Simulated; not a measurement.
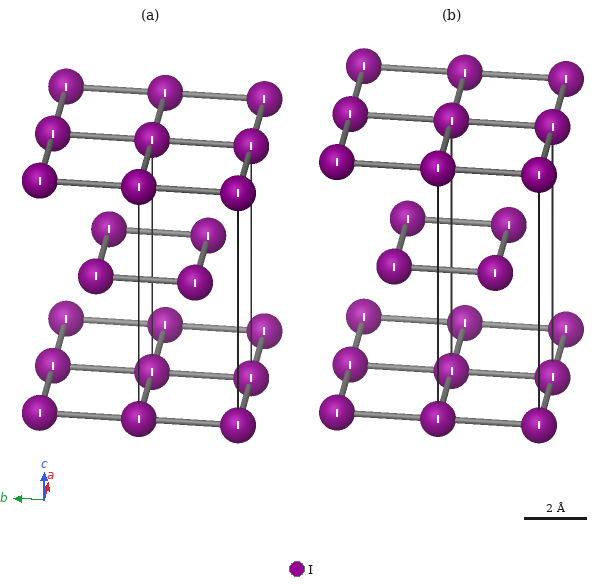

Left: a symmetric starting cell of I. Right: the same structure after one change, at the same scale. A ball-and-stick model of the conventional cell (2 times the calculation's cell), repeated 2 × 2 × 1 with one cell outlined, seen from a free direction. Lengths and directions refer to the drawn axes.

All numbers below come from DFT PBEsol, scalar-relativistic, plane waves, PAW. Settings: plane-wave cutoff 420 eV; k-point mesh 18 × 18 × 18; occupations gaussian; smearing width 0.1 eV; no spin polarisation.

**Which change leads from the left to the right?**

The cell is strained by +7.9 % along c and +1.9 % across it (volume +12.0 %), the atoms keeping their fractional coordinates. No relaxation follows. The starting cell wasn't computed here and needn't be at equilibrium, so the pressure needn't be due to the change alone.

**How do the computed properties respond?**

Near-neighbour distances before and after: I–I 3.235 → 3.296 Å. The space group stays I4/mmm (No. 139). The pressure is −2.2 GPa (not all of it need come from the change, since the unchanged cell can be under pressure at this level too). The principal stresses (compression positive) are −0.3 GPa along c and −3.1 GPa across it. All forces vanish by symmetry.

Limits of the set-up: an odd number of electrons was run without spin polarisation, which fails if the electron would localise.

The PBEsol single point behind this took 25 s of wall time on one thread (processor not recorded). Command: `dft run input.yaml --threads 1 --pin off --max-ram 1331MiB --backend cpu --events-out ev --progress --plain --runs-dir out`. The program was a development build.
